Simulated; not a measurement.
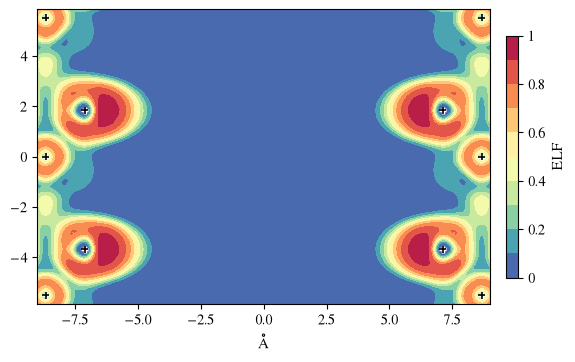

The electron localisation function on a plane through atoms (crosses mark nuclei in the plane).

Level of theory: Kohn-Sham DFT of a periodic cell, r2SCAN, built-in PAW.

Candidates:
A. TiAl3, a = 4.03 Å, b = 4.03 Å, c = 4.03 Å, α = 90.00°, β = 90.00°, γ = 90.00°. Space group Pm-3m; a cell that goes back to a database of computed crystals (as listed there, or changed since), not necessarily the ambient phase; computed pressure about −6 GPa in this cell.
B. MoS2, a = 3.18 Å, b = 3.18 Å, c = 17.33 Å, α = 90.00°, β = 90.00°, γ = 120.00°. Space group P-6m2; a cell that goes back to a database of computed crystals (as listed there, or changed since), not necessarily the ambient phase.

Question: Which system is this?

Answer: Candidate B: MoS2 on the (110) plane of the conventional cell, which holds Mo and S. Mo–S (2.41 Å): the ELF peaks at about 0.85 in the valence shell of S, 0.8 Å from its nucleus, and is about 0.45 at the midpoint.

Timing: of two timed runs behind this (r2SCAN single point; inputs of 3 to 4 atoms), the shorter took 4.8 s of wall time and the longer 19 s, on 2 threads of Intel Xeon at 2.5 GHz (Skylake/Cascade Lake). The hosts were shared with other jobs. The program was a development build.
